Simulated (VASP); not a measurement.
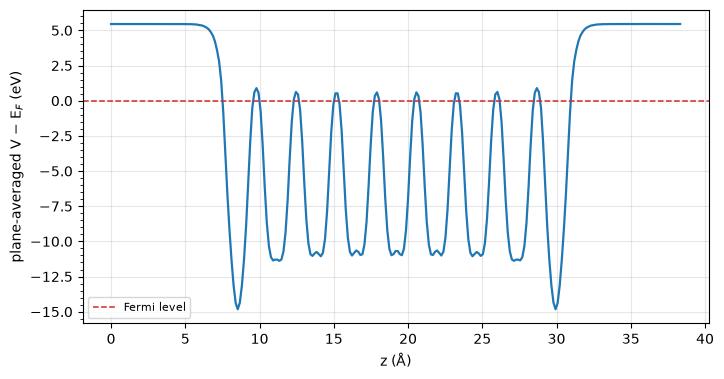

*AlN (slab). Plane average of the electrostatic potential (local pseudopotential plus Hartree) felt by an electron across the slab.*

Computed with Kohn-Sham DFT of a periodic cell, PBEsol, VASP PAW PBE potentials, recommended in VASP.

Core electrons are frozen (PAW), and the valence fields are smoothed inside the atomic spheres.

How far above the Fermi level of the calculation is the vacuum level?

Answer. 5.4 eV. The slab has a gap, so where the Fermi level lies in it, or at its edge, is a convention, and this isn't a work function in the metallic sense.

What are the slab's thickness and the vacuum gap?

Answer. The outermost nuclei are 22.4 Å apart, in 18 atomic planes; the rest of the cell's height, 16.1 Å, is vacuum.

The VASP run behind this needed 6.4 min of wall time on 8 MPI ranks of Intel Xeon 6975P-C (Granite Rapids). Launch command: `mpirun -np 8 vasp_std > vasp.out`. The host was shared with other jobs, which can slow a run.
